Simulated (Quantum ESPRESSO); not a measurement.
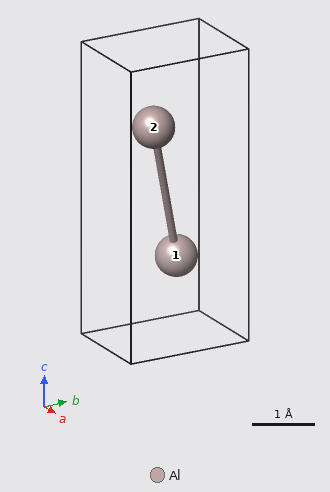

**Figure 1.** The input geometry (ball-and-stick view of the cell of the calculation, seen slightly off an axis; atoms are numbered from 1 in the order of the input). Near neighbours in the crystal (not all of them lie inside the picture): Al has 12 Al at 2.81 to 2.93 Å.

**Relaxation of cell and atoms of Al (part 1 of 3)**

The run: relaxation of cell and atoms of Al (P6₃/mmc, 2 atoms in the cell). Method and program: Kohn-Sham DFT of a periodic cell, rev-vdW-DF2, PseudoDojo 0.4.1 SR PBE standard, no spin polarisation (Quantum ESPRESSO 7.5).

The structure derives from a Materials Project entry.

### Input
```
&CONTROL
  calculation = 'vc-relax'
  prefix = 'pwscf'
  outdir = './tmp'
  pseudo_dir = './pseudo'
  tprnfor = .true.
  tstress = .true.
  disk_io = 'low'
  nstep = 40
  forc_conv_thr = 0.0004
  etot_conv_thr = 1d-05
/
&SYSTEM
  ibrav = 0
  nat = 2
  ntyp = 1
  ecutwfc = 40
  nbnd = 8
  input_dft = 'vdw-df2-b86r'
  occupations = 'smearing'
  smearing = 'fd'
  degauss = 0.00367493
/
&ELECTRONS
  conv_thr = 4d-10
  electron_maxstep = 120
  mixing_beta = 0.5
/
&IONS
  ion_dynamics = 'bfgs'
/
&CELL
  cell_dynamics = 'bfgs'
  press = 0
  press_conv_thr = 0.3
/
ATOMIC_SPECIES
Al    26.9815 Al.upf
CELL_PARAMETERS bohr
   5.3147703521    0.0000000000    0.0000000000
  -2.6573851759    4.6027261402    0.0000000000
   0.0000000000    0.0000000000    9.1970135896
ATOMIC_POSITIONS bohr
Al    -0.0000000002    3.0684840936    2.2992533974
Al     2.6573851763    1.5342420466    6.8977601922
K_POINTS automatic
11 11 6 0 0 0
```

Hardware: 1 thread of Arm Neoverse V2, 24 GiB of memory available, shared host.

Run as:
```bash
OMP_NUM_THREADS=1 pw.x -in pw.in > pw.out
```

### The program's output
```
This program is part of the open-source Quantum ESPRESSO suite
     for quantum simulation of materials; please cite
         "P. Giannozzi et al., J. Phys.:Condens. Matter 21 395502 (2009);
         "P. Giannozzi et al., J. Phys.:Condens. Matter 29 465901 (2017);
         "P. Giannozzi et al., J. Chem. Phys. 152 154105 (2020);
          URL
     in publications or presentations arising from this work. More details at

     IMPORTANT: XC functional enforced from input :
     Exchange-correlation= VDW-DF2-B86R
                           (   1   4  26   0   2   0   0)
     Any further DFT definition will be discarded
     Please, verify this is what you really want

     Message from routine setup:
     using ibrav=0 with symmetry is DISCOURAGED, use correct ibrav instead

     G-vector sticks info
     --------------------
     sticks:   dense  smooth     PW     G-vecs:    dense   smooth      PW
     Sum         313     313     97                 7753     7753    1377

     Using Slab Decomposition

     bravais-lattice index     =            0
     lattice parameter (alat)  =       5.3148  a.u.
     unit-cell volume          =     224.9813 (a.u.)^3
     number of atoms/cell      =            2
     number of atomic types    =            1
     number of electrons       =         6.00
     number of Kohn-Sham states=            8
     kinetic-energy cutoff     =      40.0000  Ry
     charge density cutoff     =     160.0000  Ry
     scf convergence threshold =      4.0E-10
     mixing beta               =       0.5000
     number of iterations used =            8  plain     mixing
     energy convergence thresh.=      1.0E-05
     force convergence thresh. =      4.0E-04
     press convergence thresh. =      3.0E-01
     Exchange-correlation= VDW-DF2-B86R
                           (   1   4  26   0   2   0   0)
     nstep                     =           40

     celldm(1)=   5.314770  celldm(2)=   0.000000  celldm(3)=   0.000000
     celldm(4)=   0.000000  celldm(5)=   0.000000  celldm(6)=   0.000000

     crystal axes: (cart. coord. in units of alat)
               a(1) = (   1.000000   0.000000   0.000000 )
               a(2) = (  -0.500000   0.866025   0.000000 )
               a(3) = (   0.000000   0.000000   1.730463 )

     reciprocal axes: (cart. coord. in units 2 pi/alat)
               b(1) = (  1.000000  0.577350 -0.000000 )
               b(2) = (  0.000000  1.154701  0.000000 )
               b(3) = (  0.000000 -0.000000  0.577880 )

     PseudoPot. # 1 for Al read from file:
     Al.upf
     Pseudo is Norm-conserving + core correction, Zval =  3.0
     Generated using ONCVPSP code by D. R. Hamann
     Using radial grid of 1876 points,  6 beta functions with:
                l(1) =   0
                l(2) =   0
                l(3) =   1
                l(4) =   1
                l(5) =   2
                l(6) =   2

     atomic species   valence    mass     pseudopotential
     Al                3.00    26.98150     Al( 1.00)

     24 Sym. Ops., with inversion, found (12 have fractional translation)

   Cartesian axes

     site n.     atom                  positions (alat units)
         1        Al     tau(   1) = (  -0.0000000   0.5773503   0.4326158  )
         2        Al     tau(   2) = (   0.5000000   0.2886751   1.2978473  )

     number of k points=    64  Fermi-Dirac smearing, width (Ry)=  0.0037
                       cart. coord. in units 2pi/alat
        k(    1) = (   0.0000000   0.0000000   0.0000000), wk =   0.0027548
        k(    2) = (   0.0000000   0.0000000   0.0963133), wk =   0.0055096
        k(    3) = (   0.0000000   0.0000000   0.1926267), wk =   0.0055096
        k(    4) = (   0.0000000   0.0000000  -0.2889400), wk =   0.0027548
        k(    5) = (   0.0000000   0.1049728   0.0000000), wk =   0.0165289
        k(    6) = (   0.0000000   0.1049728   0.0963133), wk =   0.0330579
        k(    7) = (   0.0000000   0.1049728   0.1926267), wk =   0.0330579
        k(    8) = (   0.0000000   0.1049728  -0.2889400), wk =   0.0165289
        k(    9) = (   0.0000000   0.2099456   0.0000000), wk =   0.0165289
        k(   10) = (   0.0000000   0.2099456   0.0963133), wk =   0.0330579
        k(   11) = (   0.0000000   0.2099456   0.1926267), wk =   0.0330579
        k(   12) = (   0.0000000   0.2099456  -0.2889400), wk =   0.0165289
        k(   13) = (   0.0000000   0.3149183   0.0000000), wk =   0.0165289
        k(   14) = (   0.0000000   0.3149183   0.0963133), wk =   0.0330579
        k(   15) = (   0.0000000   0.3149183   0.1926267), wk =   0.0330579
        k(   16) = (   0.0000000   0.3149183  -0.2889400), wk =   0.0165289
        k(   17) = (   0.0000000   0.4198911   0.0000000), wk =   0.0165289
        k(   18) = (   0.0000000   0.4198911   0.0963133), wk =   0.0330579
        k(   19) = (   0.0000000   0.4198911   0.1926267), wk =   0.0330579
        k(   20) = (   0.0000000   0.4198911  -0.2889400), wk =   0.0165289
        k(   21) = (   0.0000000   0.5248639   0.0000000), wk =   0.0165289
        k(   22) = (   0.0000000   0.5248639   0.0963133), wk =   0.0330579
        k(   23) = (   0.0000000   0.5248639   0.1926267), wk =   0.0330579
        k(   24) = (   0.0000000   0.5248639  -0.2889400), wk =   0.0165289
        k(   25) = (   0.0909091   0.1574592   0.0000000), wk =   0.0165289
        k(   26) = (   0.0909091   0.1574592   0.0963133), wk =   0.0330579
        k(   27) = (   0.0909091   0.1574592   0.1926267), wk =   0.0330579
        k(   28) = (   0.0909091   0.1574592  -0.2889400), wk =   0.0165289
        k(   29) = (   0.0909091   0.2624319   0.0000000), wk =   0.0330579
        k(   30) = (   0.0909091   0.2624319   0.0963133), wk =   0.0661157
        k(   31) = (   0.0909091   0.2624319   0.1926267), wk =   0.0661157
        k(   32) = (   0.0909091   0.2624319  -0.2889400), wk =   0.0330579
        k(   33) = (   0.0909091   0.3674047   0.0000000), wk =   0.0330579
        k(   34) = (   0.0909091   0.3674047   0.0963133), wk =   0.0661157
        k(   35) = (   0.0909091   0.3674047   0.1926267), wk =   0.0661157
        k(   36) = (   0.0909091   0.3674047  -0.2889400), wk =   0.0330579
        k(   37) = (   0.0909091   0.4723775   0.0000000), wk =   0.0330579
        k(   38) = (   0.0909091   0.4723775   0.0963133), wk =   0.0661157
        k(   39) = (   0.0909091   0.4723775   0.1926267), wk =   0.0661157
        k(   40) = (   0.0909091   0.4723775  -0.2889400), wk =   0.0330579
        k(   41) = (   0.0909091   0.5773503   0.0000000), wk =   0.0165289
        k(   42) = (   0.0909091   0.5773503   0.0963133), wk =   0.0330579
        k(   43) = (   0.0909091   0.5773503   0.1926267), wk =   0.0330579
        k(   44) = (   0.0909091   0.5773503  -0.2889400), wk =   0.0165289
        k(   45) = (   0.1818182   0.3149183   0.0000000), wk =   0.0165289
        k(   46) = (   0.1818182   0.3149183   0.0963133), wk =   0.0330579
        k(   47) = (   0.1818182   0.3149183   0.1926267), wk =   0.0330579
        k(   48) = (   0.1818182   0.3149183  -0.2889400), wk =   0.0165289
        k(   49) = (   0.1818182   0.4198911   0.0000000), wk =   0.0330579
        k(   50) = (   0.1818182   0.4198911   0.0963133), wk =   0.0661157
        k(   51) = (   0.1818182   0.4198911   0.1926267), wk =   0.0661157
        k(   52) = (   0.1818182   0.4198911  -0.2889400), wk =   0.0330579
        k(   53) = (   0.1818182   0.5248639   0.0000000), wk =   0.0330579
        k(   54) = (   0.1818182   0.5248639   0.0963133), wk =   0.0661157
        k(   55) = (   0.1818182   0.5248639   0.1926267), wk =   0.0661157
        k(   56) = (   0.1818182   0.5248639  -0.2889400), wk =   0.0330579
        k(   57) = (   0.2727273   0.4723775   0.0000000), wk =   0.0165289
        k(   58) = (   0.2727273   0.4723775   0.0963133), wk =   0.0330579
        k(   59) = (   0.2727273   0.4723775   0.1926267), wk =   0.0330579
        k(   60) = (   0.2727273   0.4723775  -0.2889400), wk =   0.0165289
        k(   61) = (   0.2727273   0.5773503   0.0000000), wk =   0.0165289
        k(   62) = (   0.2727273   0.5773503   0.0963133), wk =   0.0330579
        k(   63) = (   0.2727273   0.5773503   0.1926267), wk =   0.0330579
        k(   64) = (   0.2727273   0.5773503  -0.2889400), wk =   0.0165289

     Dense  grid:     7753 G-vectors     FFT dimensions: (  24,  24,  40)

     Initial potential from superposition of free atoms

     starting charge       5.9951, renormalised to       6.0000

     %%%%%%%%%%%%%%%%%%%%%%%%%%%%%%%%%%%%%%%%%%%%%%%%%%%%%%%%%%%%%%%%%%%%%%%%
     %                                                                      %
     % You are using vdW-DF, which was implemented by the Thonhauser group. %
     % Please cite the following two papers that made this development      %
     % possible and the two reviews that describe the various versions:     %
     %                                                                      %
     %   T. Thonhauser et al., PRL 115, 136402 (2015).                      %
     %   T. Thonhauser et al., PRB 76, 125112 (2007).                       %
     %   K. Berland et al., Rep. Prog. Phys. 78, 066501 (2015).             %
     %   D.C. Langreth et al., J. Phys.: Condens. Matter 21, 084203 (2009). %
     %                                                                      %
     % If you are calculating stress with vdW-DF, please also cite:         %
     %                                                                      %
     %   R. Sabatini et al., J. Phys.: Condens. Matter 24, 424209 (2012).   %
     %                                                                      %
     %%%%%%%%%%%%%%%%%%%%%%%%%%%%%%%%%%%%%%%%%%%%%%%%%%%%%%%%%%%%%%%%%%%%%%%%

     %%%%%%%%%%%%%%%%%%%%%%%%%%%%%%%%%%%%%%%%%%%%%%%%%%%%%%%%%%%%%%%%%%%%%%%%
     %                                                                      %
     %  vdW-DF NEWS:                                                        %
     %                                                                      %
     %  * vdW-DF3 is now available. DOI: 10.1021/acs.jctc.0c00471           %
     %    use with input_dft = 'vdW-DF3-opt1' or 'vdW-DF3-opt2'             %
     %                                                                      %
     %  * Unscreened and range-separated hybrid vdW-DF-cx functionals       %
     %    DOI: 10.1063/1.4986522 and 10.1088/1361-648X/ac2ad2               %
     %    use with input_dft = 'vdW-DF-cx0'    and 'vdW-DF-ahcx'            %
     %  * Unscreened and range-separated hybrid vdW-DF2-b86r functionals    %
     %    DOI: 10.1063/1.4986522 and DOI: 10.1103/PhysRevX.12.041003        %
     %    use with input_dft = 'vdW-DF2-br0' and 'vdW-DF2-ahbr'             %
     %                                                                      %
     %%%%%%%%%%%%%%%%%%%%%%%%%%%%%%%%%%%%%%%%%%%%%%%%%%%%%%%%%%%%%%%%%%%%%%%%

     Starting wfcs are    8 randomized atomic wfcs

     Self-consistent Calculation

     iteration #  1     ecut=    40.00 Ry     beta= 0.50
     Davidson diagonalization with overlap
     ethr =  1.00E-02,  avg # of iterations =  4.5

     Threshold (ethr) on eigenvalues was too large:
     Diagonalizing with lowered threshold

     Davidson diagonalization with overlap
     ethr =  1.71E-04,  avg # of iterations =  4.7

     total energy              =      -9.28205802 Ry
     estimated scf accuracy    <       0.01037907 Ry

     iteration #  2     ecut=    40.00 Ry     beta= 0.50
     Davidson diagonalization with overlap
     ethr =  1.73E-04,  avg # of iterations =  1.1

     total energy              =      -9.28172114 Ry
     estimated scf accuracy    <       0.00242574 Ry

     iteration #  3     ecut=    40.00 Ry     beta= 0.50
     Davidson diagonalization with overlap
     ethr =  4.04E-05,  avg # of iterations =  1.3

     total energy              =      -9.28178349 Ry
     estimated scf accuracy    <       0.00000191 Ry

     iteration #  4     ecut=    40.00 Ry     beta= 0.50
     Davidson diagonalization with overlap
     ethr =  3.19E-08,  avg # of iterations =  5.1

     total energy              =      -9.28179320 Ry
     estimated scf accuracy    <       0.00000015 Ry

     iteration #  5     ecut=    40.00 Ry     beta= 0.50
     Davidson diagonalization with overlap
     ethr =  2.54E-09,  avg # of iterations =  1.9

     total energy              =      -9.28179323 Ry
     estimated scf accuracy    <       0.00000001 Ry

     iteration #  6     ecut=    40.00 Ry     beta= 0.50
     Davidson diagonalization with overlap
     ethr =  1.81E-10,  avg # of iterations =  1.9

     total energy              =      -9.28179323 Ry
     estimated scf accuracy    <          1.8E-09 Ry

     iteration #  7     ecut=    40.00 Ry     beta= 0.50
     Davidson diagonalization with overlap
     ethr =  3.02E-11,  avg # of iterations =  1.6

     End of self-consistent calculation

          k = 0.0000 0.0000 0.0000 (   991 PWs)   bands (ev):

    -3.2218   2.7685   3.0268  19.2533  19.2533  19.4939  19.4942  20.1970

          k = 0.0000 0.0000 0.0963 (   961 PWs)   bands (ev):

    -3.0485   1.0493   5.0546  16.3481  19.3863  19.3863  19.6374  19.6374

          k = 0.0000 0.0000 0.1926 (   978 PWs)   bands (ev):

    -2.5299  -0.4737   7.5011  13.2025  19.7758  19.7758  20.0427  20.0427

          k = 0.0000 0.0000-0.2889 (   978 PWs)   bands (ev):

    -1.6696  -1.6696  10.2276  10.2276  20.3020  20.3020  20.3021  20.3021

          k = 0.0000 0.1050 0.0000 (   967 PWs)   bands (ev):

    -3.0157   2.9704   3.2195  16.1879  17.6172  18.5687  19.9387  20.2811

          k = 0.0000 0.1050 0.0963 (   965 PWs)   bands (ev):

    -2.8427   1.2496   5.2479  16.0573  16.8580  17.7622  19.1571  20.2633

          k = 0.0000 0.1050 0.1926 (   966 PWs)   bands (ev):

    -2.3248  -0.2713   7.6891  13.3528  16.8976  18.1957  18.5121  19.9061

          k = 0.0000 0.1050-0.2889 (   984 PWs)   bands (ev):

    -1.4657  -1.4657  10.4058  10.4058  17.5948  17.5948  18.9147  18.9147

          k = 0.0000 0.2099 0.0000 (   957 PWs)   bands (ev):

    -2.3996   3.5703   3.7975  12.7579  16.2183  17.1468  18.3106  18.5287

          k = 0.0000 0.2099 0.0963 (   970 PWs)   bands (ev):

    -2.2272   1.8482   5.8233  12.8996  16.3648  16.4512  16.8307  18.5577

          k = 0.0000 0.2099 0.1926 (   970 PWs)   bands (ev):

    -1.7114   0.3337   8.2435  13.1451  14.1589  15.2765  16.8050  18.5606

          k = 0.0000 0.2099-0.2889 (   958 PWs)   bands (ev):

    -0.8558  -0.8558  10.9096  10.9096  14.2557  14.2557  17.5382  17.5382

          k = 0.0000 0.3149 0.0000 (   969 PWs)   bands (ev):

    -1.3787   4.5447   4.7601   9.5757  14.7705  15.1705  15.3902  16.9066

          k = 0.0000 0.3149 0.0963 (   970 PWs)   bands (ev):

    -1.2075   2.8368   6.7535   9.7448  13.4495  15.3177  16.3876  17.1950

          k = 0.0000 0.3149 0.1926 (   955 PWs)   bands (ev):

    -0.6953   1.3349   9.0447  10.2840  12.0996  14.8232  15.7601  17.5286

          k = 0.0000 0.3149-0.2889 (   958 PWs)   bands (ev):

     0.1543   0.1543  10.6946  10.6946  12.2120  12.2120  16.4974  16.4975

          k = 0.0000 0.4199 0.0000 (   963 PWs)   bands (ev):

     0.0377   5.6541   6.1036   6.9483  12.2290  12.5375  14.4734  16.0828

          k = 0.0000 0.4199 0.0963 (   956 PWs)   bands (ev):

     0.2071   4.1830   6.7191   8.2325  10.7087  14.2916  14.6210  16.2066

          k = 0.0000 0.4199 0.1926 (   955 PWs)   bands (ev):

     0.7139   2.7171   7.2367   9.0946  10.7406  15.0638  15.5757  16.3305

          k = 0.0000 0.4199-0.2889 (   954 PWs)   bands (ev):

     1.5535   1.5535   8.0428   8.0428  13.2460  13.2460  15.8028  15.8028

          k = 0.0000 0.5249 0.0000 (   964 PWs)   bands (ev):

     1.8345   3.9799   7.7738   7.7906   9.9278  10.0870  14.1255  15.6748

          k = 0.0000 0.5249 0.0963 (   962 PWs)   bands (ev):

     2.0007   4.1211   6.0745   8.0876  10.0121  11.9877  14.2731  15.8106

          k = 0.0000 0.5249 0.1926 (   961 PWs)   bands (ev):

     2.4962   4.2324   4.9907   6.6933  12.2773  14.1799  14.7159  16.0605

          k = 0.0000 0.5249-0.2889 (   966 PWs)   bands (ev):

     3.3043   3.3043   5.5825   5.5825  14.6920  14.6920  15.4551  15.4551

          k = 0.0909 0.1575 0.0000 (   969 PWs)   bands (ev):

    -2.6047   3.3714   3.6048  14.5113  14.6468  19.2859  19.4448  19.7052

          k = 0.0909 0.1575 0.0963 (   965 PWs)   bands (ev):

    -2.4321   1.6491   5.6324  14.5961  14.7919  17.0285  18.4498  18.4865

          k = 0.0909 0.1575 0.1926 (   972 PWs)   bands (ev):

    -1.9156   0.1323   8.0610  13.5719  15.2096  15.3756  17.2017  17.2445

          k = 0.0909 0.1575-0.2889 (   972 PWs)   bands (ev):

    -1.0588  -1.0588  10.7515  10.7515  15.6624  15.6624  16.5106  16.5106

          k = 0.0909 0.2624 0.0000 (   972 PWs)   bands (ev):

    -1.7861   4.1607   4.3752  11.2594  13.2674  16.6938  16.9967  18.5551

          k = 0.0909 0.2624 0.0963 (   969 PWs)   bands (ev):

    -1.6145   2.4430   6.3902  11.4118  13.3826  15.2578  17.0794  17.7200

          k = 0.0909 0.2624 0.1926 (   962 PWs)   bands (ev):

    -1.1008   0.9356   8.7762  11.8437  13.4591  13.9008  15.0597  16.0290

          k = 0.0909 0.2624-0.2889 (   960 PWs)   bands (ev):

    -0.2487  -0.2487  11.3026  11.3026  12.8145  12.8145  15.0075  15.0075

          k = 0.0909 0.3674 0.0000 (   962 PWs)   bands (ev):

    -0.5674   5.2830   5.5291   8.2730  12.2113  14.0416  14.0718  17.8284

          k = 0.0909 0.3674 0.0963 (   960 PWs)   bands (ev):

    -0.3972   3.6168   7.3933   8.5202  11.9107  12.8853  15.7013  16.6502

          k = 0.0909 0.3674 0.1926 (   957 PWs)   bands (ev):

     0.1120   2.1287   8.6817   9.9108  10.8706  13.0946  14.8593  15.9174

          k = 0.0909 0.3674-0.2889 (   960 PWs)   bands (ev):

     0.9563   0.9563   9.5248   9.5248  12.5427  12.5427  14.2245  14.2245

          k = 0.0909 0.4724 0.0000 (   958 PWs)   bands (ev):

     1.0399   5.2509   7.0556   7.1239  10.8766  11.3891  12.3542  17.3605

          k = 0.0909 0.4724 0.0963 (   960 PWs)   bands (ev):

     1.2078   4.9635   5.8088   8.9036   9.7094  12.0395  13.4749  15.9395

          k = 0.0909 0.4724 0.1926 (   958 PWs)   bands (ev):

     1.7097   3.6771   6.1169   8.0080  11.4086  12.6309  14.3376  15.8238

          k = 0.0909 0.4724-0.2889 (   964 PWs)   bands (ev):

     2.5392   2.5392   6.9051   6.9051  12.9560  12.9560  14.6210  14.6210

          k = 0.0909 0.5774 0.0000 (   962 PWs)   bands (ev):

     2.9629   3.0702   8.5722   8.6007   9.1855   9.4645  11.9753  17.2007

          k = 0.0909 0.5774 0.0963 (   963 PWs)   bands (ev):

     3.1268   3.2291   7.1502   7.2001  10.7595  11.1161  12.2952  15.7390

          k = 0.0909 0.5774 0.1926 (   957 PWs)   bands (ev):

     3.6053   3.6918   5.7315   5.7864  12.0380  13.1185  13.7591  14.6573

          k = 0.0909 0.5774-0.2889 (   962 PWs)   bands (ev):

     4.1756   4.1756   4.9125   4.9125  12.9081  12.9081  15.8357  15.8357
```

The rev-vdW-DF2 cell relaxation behind this (2 atoms in its input) took 1.7 min of wall time on one thread of Arm Neoverse V2. The machine was shared, so the time is rough.
